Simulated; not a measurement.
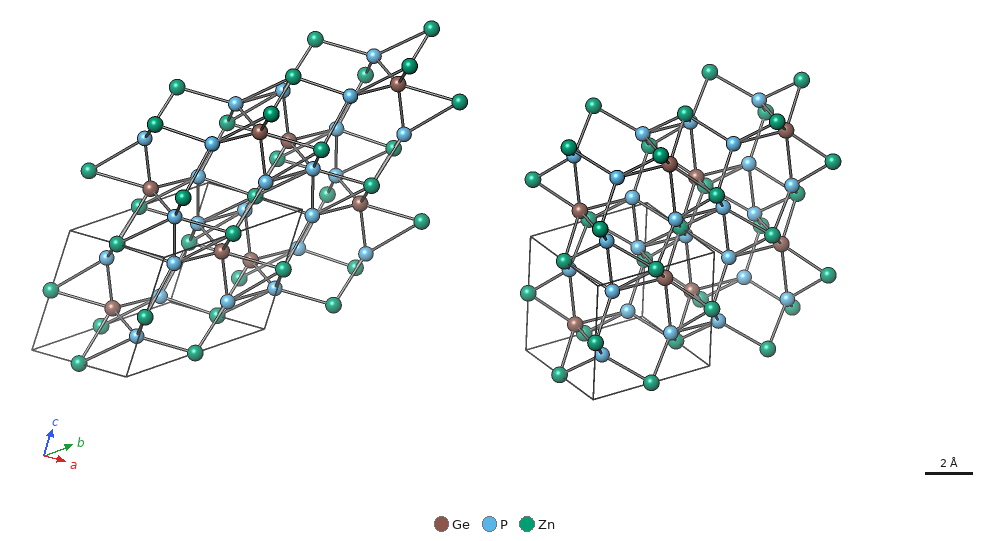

Two geometries of solid Zn3Ge2P6 (set up in R-3m) (coarse preliminary run), drawn at one scale. One is the start of a relaxation, the other its converged end. The picture is a ball-and-stick view of the cell of the calculation, repeated 1 × 2 × 2 with one cell outlined, seen from a free direction.

The calculation used DFT PBE+D3(BJ), scalar-relativistic, plane waves, PAW. (plane-wave cutoff 420 eV; k-point mesh 3 × 3 × 3; occupations gaussian; smearing width 0.1 eV; no spin polarisation; cell and atoms relaxed; force threshold 0.0325 eV/Å; at most 70 steps)

Question: Which of the two is the end point?

Answer: The left one is the relaxed one. Case: 3 Zn put on empty site 2 of 1 host cells, relaxed. The largest moves relative to the cell, 0.54 Å, are those of Ge atoms. By element the largest moves are Ge 0.54 Å, P 0.19 Å. Zn stays in place. Cell: a = b = c 5.571 → 6.308 Å (+13.2 %), α 86.0° → 65.4°, β 86.0° → 65.4°, γ 86.0° → 65.4°. Volume +15.5 %. Some distances before and after: P–Zn 2.320 → 3.147 Å, Ge–Zn 2.402 → 2.763 Å, Ge–P 2.657 → 2.424 Å, P–Zn 2.417 → 2.610 Å. Among the angles between lasting bonds that change: Zn–Ge–Zn 104.5° → 76.1°, Ge–Zn–P 104.2° → 78.8°, Ge–Zn–P 75.8° → 101.2°. The space group stays R-3m (No. 166). The energy falls by 505 meV per atom in 16 accepted moves (18 points after the start). Largest force component: 1.4 eV/Å at the start, 0.0087 eV/Å at the end. Pressure: 20.05 GPa at the start and 0.04 GPa at the end. The SCF was repeated twice at an unchanged geometry on a basis and grid sized afresh for the cell, which shifted the energy by 56.2 meV per atom at most.

Limits of the set-up: the k-point mesh may be coarse for a cell with partly filled bands.

The PBE+D3(BJ) cell relaxation behind this (11 atoms in its input) needed 77 s of wall time on 2 threads of Arm Neoverse V1, with a peak memory of 0.58 GiB. Launch command: `dft run input.yaml --threads 2 --pin off --max-ram 5120MiB --backend cpu --events-out ev --progress --plain --runs-dir out`. The machine was shared with other jobs. The program was a development build.
